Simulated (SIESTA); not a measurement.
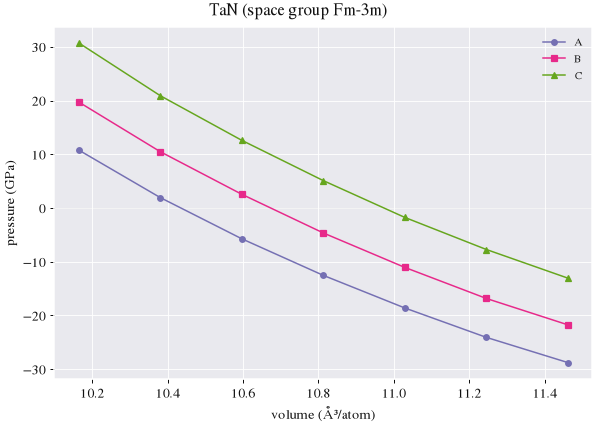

The plot gives the computed pressure against volume, with one curve for each functional, for TaN (space group Fm-3m). The labels are replaced by letters. In alphabetical order the cases are: LDA; PBE; PBEsol.

Calculation (SIESTA 5.4.2): DFT in numerical atomic orbitals with pseudopotentials, no spin polarisation; energies at scaled volumes of the given cell, shape and fractions fixed, counted from the fit's minimum, third-order Birch-Murnaghan fit. All runs: no spin polarisation.

k mesh 10×10×10; occupations Fermi–Dirac; smearing width 0.05 eV; potentials PseudoDojo 0.4 standard, converted to PSML, two zetas on semicore shells.

### Which letter stands for which functional?

A: LDA; B: PBEsol; C: PBE.

Caveats: mulliken charges mean little with such far-reaching orbitals; short basis over semicore shells.

Time and hardware: 24 timed runs behind this (inputs of 2 atoms) took 46 s to 7.9 min of wall time each (median 58 s), on one thread of various Arm Neoverse and Intel Xeon processors. The hosts were shared with other jobs, which can slow a run.
